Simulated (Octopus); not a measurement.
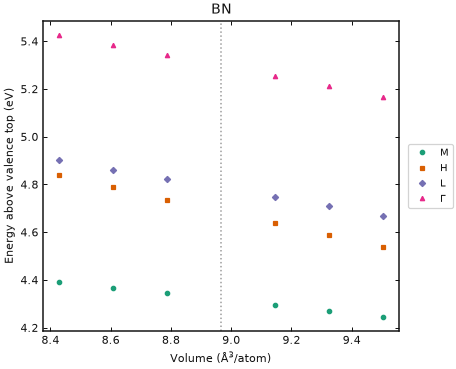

Lowest conduction level at each named k point, counted from the valence-band top at H. One run is left out (dotted line).

System: layered hexagonal BN, space group P6_3/mmc (No. 194), 4 atoms in the cell. The cell is scaled at fixed shape and fractional positions. At 8.97 Å³/atom, a = 2.498 Å, c = 6.636 Å (hexagonal axes). Computed with Octopus 16.4: PBE, pseudodojo_pbe (PseudoDojo 0.5, PBE), no spin polarisation, no spin-orbit coupling, 12×12×4 k mesh, Fermi-Dirac smearing of 0.05 eV.

| volume | M (eV) | H (eV) | L (eV) | Γ (eV) |
| --- | --- | --- | --- | --- |
| 8.43 Å³/atom | 4.39 | 4.84 | 4.90 | 5.42 |
| 8.61 Å³/atom | 4.37 | 4.79 | 4.86 | 5.38 |
| 8.79 Å³/atom | 4.34 | 4.74 | 4.82 | 5.34 |
| 9.15 Å³/atom | 4.29 | 4.64 | 4.75 | 5.25 |
| 9.33 Å³/atom | 4.27 | 4.59 | 4.71 | 5.21 |
| 9.50 Å³/atom | 4.25 | 4.54 | 4.67 | 5.16 |

Question: Estimate the values at 8.97 Å³/atom.

Answer: Fits through the other points against the logarithm of the volume give 4.32 eV at M, 4.69 eV at H, 4.78 eV at L and 5.29 eV at Γ (straight lines). The run itself gives 4.32, 4.69, 4.78 and 5.30 eV, within 0.01 eV of the estimates.

Question: Which of these conduction levels is lowest, and does that change?

Answer: The lowest is the one at M, over the whole range, so among these points the gap stays indirect.

Question: What are the deformation potentials dE/d ln V?

Answer: Straight lines against ln V have slopes of −1.2 eV at M, −2.5 eV at H, −1.9 eV at L and −2.2 eV at Γ.

LDA, GGA and most meta-GGA functionals understate gaps. This functional lacks dispersion, which binds the layers, so the pressure across them comes out too large.

Wall time of the runs with 4 atoms in the input: PBE single point, 7.6 min; PBE equation of state (6 runs), 7.7 to 8.2 min each. They ran on one thread of Arm Neoverse V1. Launch command: `OMP_NUM_THREADS=1 octopus > out.log`. This isn't a like-for-like benchmark. The hosts were shared, so the times are rough.
